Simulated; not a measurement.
**Single-point calculation, with input and output: WO₃ (part 2 of 2)**

WO₃ (slab, 24 atoms in the cell); DFT PBEsol, scalar-relativistic, plane waves, PAW, no spin polarisation; cutoff 420 eV, 9×5×1 k-mesh, Gaussian smearing of 0.05 eV. The structure derives from an entry of the Crystallography Open Database. It belongs to a series of runs on one base structure; here: (1 1 0) slab cut from the bulk.

Geometry of the input (Å; fractional positions):
```
3.9329  0.0000  0.0000
0.0000  7.5161  0.0000
0.0000  0.0000  24.3951
W  0.0644  0.7500  0.3074
W  0.9356  0.2500  0.3074
O  0.0000  0.5000  0.3074
O  0.0000  0.0000  0.3074
O  0.5106  0.7500  0.3074
O  0.4894  0.2500  0.3074
O  0.0000  0.2500  0.3845
O  0.0000  0.7500  0.3845
W  0.0644  0.2500  0.4615
W  0.9356  0.7500  0.4615
O  0.0000  0.0000  0.4615
O  0.0000  0.5000  0.4615
O  0.5106  0.2500  0.4615
O  0.4894  0.7500  0.4615
O  0.0000  0.7500  0.5385
O  0.0000  0.2500  0.5385
W  0.0644  0.7500  0.6155
W  0.9356  0.2500  0.6155
O  0.0000  0.5000  0.6155
O  0.0000  0.0000  0.6155
O  0.5106  0.7500  0.6155
O  0.4894  0.2500  0.6155
O  0.0000  0.2500  0.6926
O  0.0000  0.7500  0.6926
```

**Output, continued**
```
--- Forces (eV/Å), atoms counted from 1 ---
  atom   1  W     -1.32742932     0.00000000     5.38544740
  atom   2  W      1.32742932     0.00000000     5.38544740
  atom   3  O      0.00000000     0.00000000    -1.90203306
  atom   4  O      0.00000000    -0.00000000    -1.90203306
  atom   5  O      1.07129633     0.00000000    -1.50113886
  atom   6  O     -1.07129633     0.00000000    -1.50113886
  atom   7  O     -0.35226651     0.00000000    -3.03348899
  atom   8  O      0.35226651     0.00000000    -3.03348899
  atom   9  W     -0.33581174     0.00000000     2.58811654
  atom  10  W      0.33581174     0.00000000     2.58811654
  atom  11  O      0.00000000    -0.00000000    -0.27729268
  atom  12  O      0.00000000     0.00000000    -0.27729268
  atom  13  O      0.18909225     0.00000000    -0.34376217
  atom  14  O     -0.18909225     0.00000000    -0.34376217
  atom  15  O     -0.42585348     0.00000000    -2.46384739
  atom  16  O      0.42585348     0.00000000    -2.46384739
  atom  17  W     -0.54407345     0.00000000     4.88424552
  atom  18  W      0.54407345     0.00000000     4.88424552
  atom  19  O      0.00000000     0.00000000    -0.30746466
  atom  20  O      0.00000000     0.00000000    -0.30746466
  atom  21  O      0.80438899     0.00000000    -0.26854766
  atom  22  O     -0.80438899     0.00000000    -0.26854766
  atom  23  O     -0.14385986     0.00000000    -2.76021783
  atom  24  O      0.14385986     0.00000000    -2.76021783
  max |Σ_I F_I| component: 3.23e-5 eV/Å
--- Band table (eV; the first three rows and the last of 15) ---
  k-point 0: bands = ["-76.2926", "-76.2923", "-75.5073", "-75.5070", "-74.4124", "-74.4122", "-40.8171", "-40.8148", "-40.6199", "-40.5349", "-40.5339", "-40.5294", "-39.8969", "-39.8948", "-39.8241", "-39.8193", "-39.8153", "-39.7461", "-38.8368", "-38.8345", "-38.8225", "-38.7413", "-38.6485", "-38.6442", "-20.5532", "-20.1154", "-19.8869", "-19.3413", "-19.1267", "-18.8240", "-18.8209", "-18.5856", "-18.4452", "-18.4154", "-17.9356", "-17.7130", "-17.5841", "-17.5724", "-17.3676", "-16.6826", "-15.7319", "-15.7018", "-9.2471", "-8.0117", "-7.6122", "-7.5402", "-7.2097", "-6.9434", "-6.2675", "-5.8097", "-5.5950", "-5.5837", "-5.2946", "-5.1753", "-5.1601", "-5.1153", "-5.0751", "-4.9522", "-4.9417", "-4.8361", "-4.7352", "-4.6206", "-4.5608", "-4.2358", "-4.1860", "-4.1058", "-3.9696", "-3.8197", "-3.7935", "-3.7929", "-3.7235", "-3.4376", "-3.3406", "-3.2523", "-3.1729", "-3.1093", "-3.0488", "-2.8928", "-2.7716", "-2.7337", "-2.7171", "-2.7019", "-2.6556", "-2.5305", "-2.3659", "-2.3133", "-1.9390", "-1.7506", "-1.6201", "-1.4522", "-1.4124", "-1.3210", "-1.2632", "-0.9486", "-0.9236", "-0.5064", "-0.4900", "-0.3603", "-0.2681", "-0.2425", "0.6131", "0.7062", "1.1710", "1.5131", "1.5752", "2.1575", "2.2034", "2.2246", "2.7588", "2.7791", "3.2155", "3.2397", "3.6454", "3.9290", "3.9525", "3.9610", "4.1241", "4.1822", "4.3752", "4.5344"]
  k-point 1: bands = ["-76.2926", "-76.2924", "-75.5072", "-75.5070", "-74.4124", "-74.4122", "-40.8170", "-40.8151", "-40.6118", "-40.5431", "-40.5335", "-40.5298", "-39.8968", "-39.8951", "-39.8190", "-39.8169", "-39.8154", "-39.7536", "-38.8371", "-38.8349", "-38.8143", "-38.7490", "-38.6481", "-38.6446", "-20.4711", "-20.1285", "-19.8494", "-19.2969", "-19.1418", "-18.9783", "-18.7776", "-18.5923", "-18.4093", "-18.3309", "-17.9511", "-17.6824", "-17.5833", "-17.5769", "-17.5207", "-16.8416", "-15.7287", "-15.7039", "-8.8812", "-7.7076", "-7.6099", "-7.4796", "-6.8532", "-6.8246", "-6.2738", "-5.7139", "-5.6061", "-5.5934", "-5.5139", "-5.3042", "-5.2555", "-5.1320", "-5.0838", "-5.0223", "-4.9441", "-4.8501", "-4.6791", "-4.6400", "-4.5975", "-4.3146", "-4.1844", "-4.1545", "-4.1341", "-4.0115", "-3.9762", "-3.7914", "-3.7058", "-3.3972", "-3.3584", "-3.3437", "-3.2649", "-3.1725", "-3.1689", "-3.1160", "-2.8512", "-2.8110", "-2.7277", "-2.7191", "-2.6997", "-2.4815", "-2.3629", "-2.3240", "-1.9916", "-1.9151", "-1.8154", "-1.4376", "-1.4284", "-1.4264", "-0.9507", "-0.9489", "-0.8616", "-0.4616", "-0.3755", "-0.2605", "-0.1482", "-0.1027", "0.7536", "0.9878", "1.1040", "1.6641", "1.9329", "1.9859", "2.1652", "2.2073", "2.4434", "2.8567", "3.3279", "3.4090", "3.4714", "3.6363", "3.7960", "3.9536", "3.9966", "4.3396", "4.5194", "4.6045"]
  k-point 2: bands = ["-76.2925", "-76.2924", "-75.5072", "-75.5071", "-74.4123", "-74.4123", "-40.8165", "-40.8157", "-40.5906", "-40.5644", "-40.5323", "-40.5310", "-39.8965", "-39.8958", "-39.8180", "-39.8168", "-39.7971", "-39.7730", "-38.8367", "-38.8358", "-38.7939", "-38.7691", "-38.6471", "-38.6457", "-20.2972", "-20.1775", "-19.6927", "-19.3645", "-19.2140", "-19.1506", "-18.6811", "-18.6181", "-18.2486", "-18.1430", "-18.0112", "-17.8995", "-17.6053", "-17.5807", "-17.5016", "-17.1988", "-15.7205", "-15.7108", "-7.9336", "-7.6056", "-7.5858", "-6.7711", "-6.6808", "-6.4794", "-6.0457", "-5.9069", "-5.7214", "-5.6503", "-5.5475", "-5.4860", "-5.4525", "-5.3010", "-5.1767", "-5.0683", "-4.9277", "-4.9037", "-4.8464", "-4.6559", "-4.6098", "-4.5436", "-4.3568", "-4.3513", "-4.3082", "-4.2228", "-4.2068", "-3.8447", "-3.7704", "-3.7205", "-3.4998", "-3.3646", "-3.2999", "-3.2934", "-3.2095", "-3.1865", "-2.9727", "-2.9510", "-2.7368", "-2.6935", "-2.6709", "-2.6097", "-2.3160", "-2.2894", "-2.1300", "-2.0802", "-1.7304", "-1.5172", "-1.4420", "-1.4410", "-0.9456", "-0.9381", "-0.5570", "-0.4045", "-0.3969", "-0.3455", "0.4202", "0.6520", "0.9136", "0.9249", "1.4028", "1.6338", "1.8623", "2.1457", "2.1945", "2.2030", "2.7427", "2.8195", "2.8626", "3.0721", "3.3822", "3.6393", "3.7347", "3.8367", "3.9269", "4.0559", "4.1590", "4.3068"]
  k-point 14: bands = ["-76.2923", "-76.2923", "-75.5070", "-75.5070", "-74.4122", "-74.4121", "-40.8665", "-40.8656", "-40.5879", "-40.5618", "-40.5301", "-40.5287", "-39.9420", "-39.9411", "-39.8168", "-39.8155", "-39.7946", "-39.7707", "-38.8836", "-38.8827", "-38.7917", "-38.7668", "-38.6453", "-38.6440", "-19.8603", "-19.4217", "-19.1038", "-19.0700", "-19.0231", "-19.0125", "-18.3652", "-17.9502", "-17.8660", "-17.7358", "-17.5952", "-17.5819", "-17.5549", "-17.2276", "-16.7295", "-16.7185", "-15.7078", "-15.6989", "-8.8095", "-8.7865", "-7.9364", "-7.6392", "-7.6121", "-7.5002", "-7.4819", "-7.4521", "-6.8153", "-6.7675", "-6.6649", "-6.6265", "-6.5947", "-6.5704", "-6.3916", "-6.3521", "-6.1621", "-5.9262", "-5.8967", "-5.7572", "-5.7154", "-5.3244", "-5.3054", "-5.2931", "-5.0755", "-4.9707", "-4.9521", "-4.7728", "-4.5009", "-4.4742", "-4.4442", "-4.2261", "-4.2126", "-3.7812", "-3.4636", "-3.0719", "-2.7907", "-2.7534", "-2.7515", "-2.7123", "-1.9604", "-1.7575", "-1.5924", "-1.5613", "-1.5295", "-1.4789", "-1.4355", "-1.4249", "-1.1484", "-0.8086", "-0.5569", "-0.3620", "-0.2448", "-0.2392", "0.1680", "0.6323", "1.1192", "1.5344", "2.0369", "2.0619", "2.1458", "2.2622", "2.7663", "2.8207", "3.3536", "3.5489", "3.5563", "3.6494", "3.8913", "4.1404", "4.2943", "4.5061", "4.8236", "4.8765", "4.9415", "4.9673", "5.4448", "5.8264"]
```

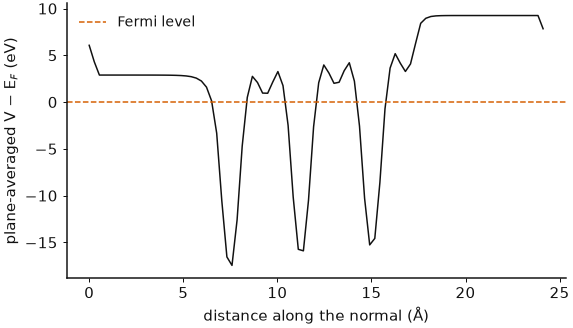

Fig. 1: Plane average of the electrostatic potential energy of an electron across the cell, from the Fermi level. The vacuum level lies 9.26 eV above the Fermi level on the upper side and 2.90 eV on the lower.

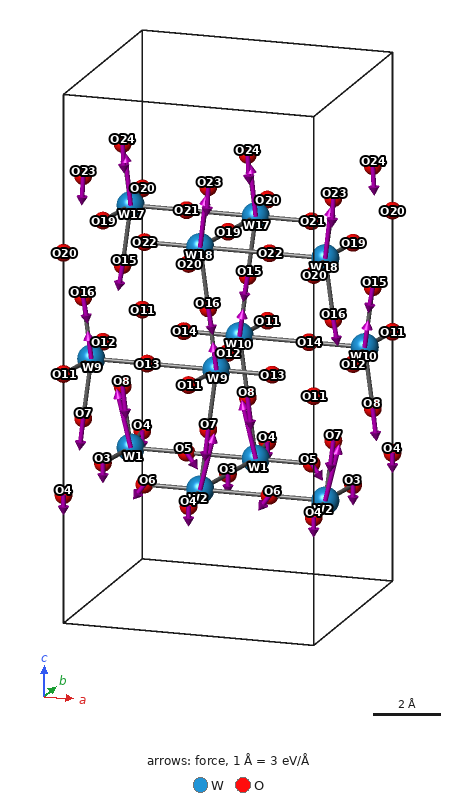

Fig. 2: Forces on the atoms as pink arrows (ball-and-stick view of the 2 × 1 repeat of the cell, with the vacuum cut short, seen slightly off an axis; atoms are numbered from 1 in the order of the input); the smallest are left out. The largest act on W1, W2 (5.55 eV/Å); W17, W18 (4.91 eV/Å); O7, O8 (3.05 eV/Å); O23, O24 (2.76 eV/Å), among others. The geometry is not a stationary point of this energy.

Time and hardware: a run of the PBEsol single point behind this (24 atoms in its input) took 53 s of wall time on 4 threads of Arm Neoverse V2, with a peak memory of 2.2 GiB. Launch command: `dft run input.yaml --threads 4 --pin off --max-ram 10240MiB --backend cpu --events-out ev --progress --plain --runs-dir out`. The host was shared, and the program was a development build.
